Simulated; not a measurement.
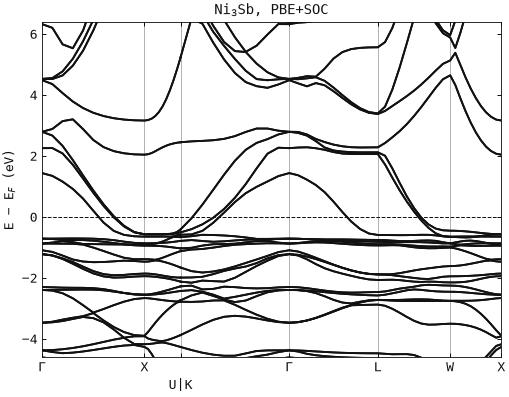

Describe the figure.

Band structure of Ni₃Sb, space group Fm-3m (No. 225), 4 atoms in the cell, Ni3Sb type. Level of theory: DFT PBE, spin-orbit coupling, plane waves, PAW, 8×8×8 k mesh, 420 eV cutoff, Gaussian smearing of 0.05 eV. Energies are counted from the Fermi level.

A metal: 6 spinor bands cross the Fermi level along this path (the two partners of a degenerate pair count as two). Bands cross the Fermi level on Γ–X, K–Γ, Γ–L and L–W, and not on X–U and W–X. At W the nearest levels lie 0.45 eV below and 4.64 eV above the Fermi level. 6 bands within 1.5 eV of the Fermi level are narrower than 0.3 eV along the path; they lie between −1.0 and −0.6 eV and signal localised states.

The cell is at 7 GPa in this functional.

The PBE single point with spin-orbit coupling behind this (4 atoms in its input) took 48 s of wall time on 4 threads of Intel Xeon Platinum 8259CL (Skylake/Cascade Lake), with a peak memory of 0.93 GiB. The host was shared, and the program was a development build.
